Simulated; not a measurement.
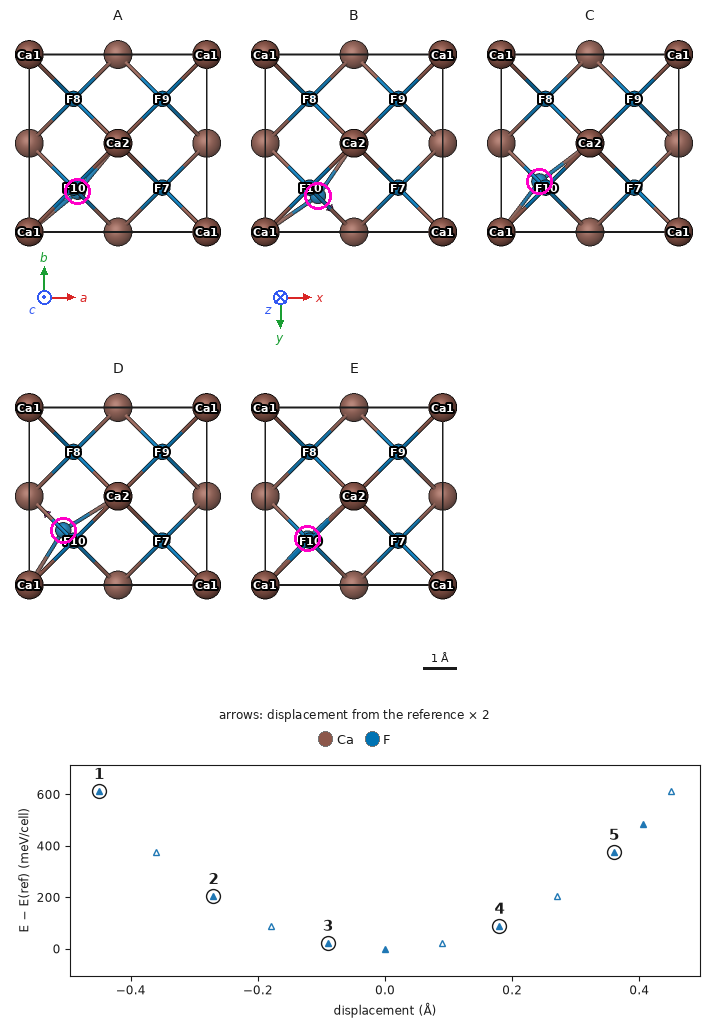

Energy scan for crystalline CaF2 (Fm-3m), in which an F atom (one in each cell of 12 atoms) is moved along Cartesian [1 1 0], all else fixed. The frames are shuffled; the numbered points of the plot belong to them. Hollow markers are points alike by symmetry, not computed again. A ball-and-stick model of the cell of the calculation, seen along the c axis. The ringed atoms are those of the scanned coordinate. Purple arrows: displacements from the reference.

Method: DFT r2SCAN, scalar-relativistic, plane waves, PAW. (plane-wave cutoff 500 eV; k-point mesh 4 × 4 × 4; occupations gaussian; smearing width 0.05 eV; no spin polarisation). Energies (free energies at the smearing named) are counted from the relaxed crystal.

**Which frame belongs to which numbered point?**

Point 1 is frame D (the displacement −0.45 Å, 612 meV/cell); 2 is frame C (the displacement −0.27 Å, 204 meV/cell); 3 is frame E (the displacement −0.09 Å, 22 meV/cell); 4 is frame A (the displacement 0.18 Å, 88 meV/cell); 5 is frame B (the displacement 0.36 Å, 375 meV/cell). Of the computed points the lowest is at the displacement 0.00 Å, 0 meV/cell. At the ends of the scan the energy is 612 meV/cell (−0.45 Å) and 612 meV/cell (0.45 Å). The curvature at zero is about 5.5 eV/Å². The well is symmetric. At the highest point the shortest interatomic distance is 2.00 Å, against 2.35 Å in the reference. The distortion takes the space group from Fm-3m to Cm.

Cost: 7 of the runs behind this (r2SCAN single point; inputs of 12 atoms) took 11 to 41 s of wall time each (median 40 s), on one thread of Arm Neoverse V2. Launch command: `dft run input.yaml --threads 1 --pin off --max-ram 2560MiB --backend cpu --events-out ev --progress --plain --runs-dir out`. The hosts were shared, so the times are rough. The program was a development build.
